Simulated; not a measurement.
The calculation's input:

```
crystal:
  lattice:
    - [1.9610798119, 1.1322299573, 6.4086276822]
    - [-1.9610798119, 1.1322299573, 6.4086276822]
    - [0.0, -2.2644599146, 6.4086276822]
  atoms:
    - { symbol: Ga, position: [0.997503383, 0.997503383, 0.997503383] }
    - { symbol: Ga, position: [0.5025786384, 0.5025786384, 0.5025786384] }
    - { symbol: P, position: [0.6251109481, 0.6251109481, 0.6251109481] }
    - { symbol: As, position: [0.1248070204, 0.1248070204, 0.1248070204] }
basis:
  ecutwfc: 420
kpoints:
  mp_grid: { grid: [12, 12, 12] }
hamiltonian:
  xc: pbesol
scf:
  occupations: { method: gaussian, width: 0.05 }
output:
  forces: true
  stress: true
  eigenvalues: true
  write_density: true
  write_potential: true
  elf: true
  volumetric_format: npy
```

Run with:

```sh
dft run input.yaml --threads 2 --pin off --max-ram 5120MiB --backend cpu --events-out ev --progress --plain --runs-dir out
```

Below, planes, directions and counts refer to the conventional cell (a = 3.92 Å, b = 3.92 Å, c = 19.23 Å, α = 90.00°, β = 90.00°, γ = 120.00°).

Space group R3m; a cell that goes back to a database of computed crystals (as listed there, or changed since), not necessarily the ambient phase.

Theory: DFT PBEsol, scalar-relativistic, plane waves, PAW.

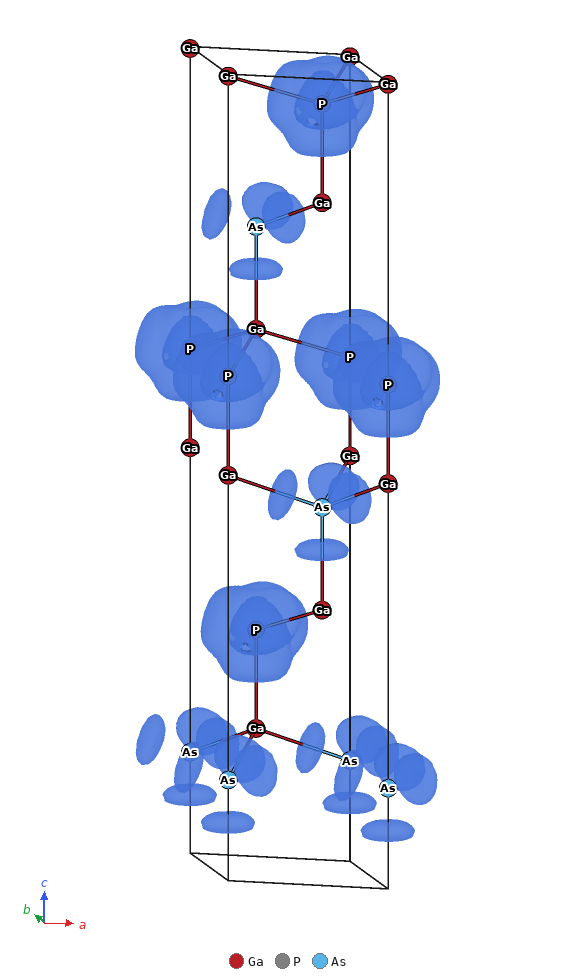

Ga$_{2}$AsP. Isosurface of the ELF at 0.7 (blue), seen slightly off an axis. Core shells and regions of very low density are left out. Sticks mark near contacts.

Q: What do the ELF domains correspond to?

A: At this value the surface marks out twelve regions between bonded As–Ga atoms (shared pairs) and three regions on P in which the atom's valence shell and bonds are merged, counted in one cell of 12 atoms. Any copies at cell faces, edges or corners count once. Profiles from the grid: Ga–P (2.36 Å): the ELF peaks at about 0.90 in the valence shell of P, 0.8 Å from its nucleus, and is about 0.75 at the midpoint. Ga–As (2.42 Å): the ELF peaks at about 0.80 between the atoms; a shared electron pair.

Q: Metal or insulator at this level of theory?

A: It is gapped, with a Kohn–Sham gap of 0.96 eV at the computed k-points, an upper bound to the gap of this method.
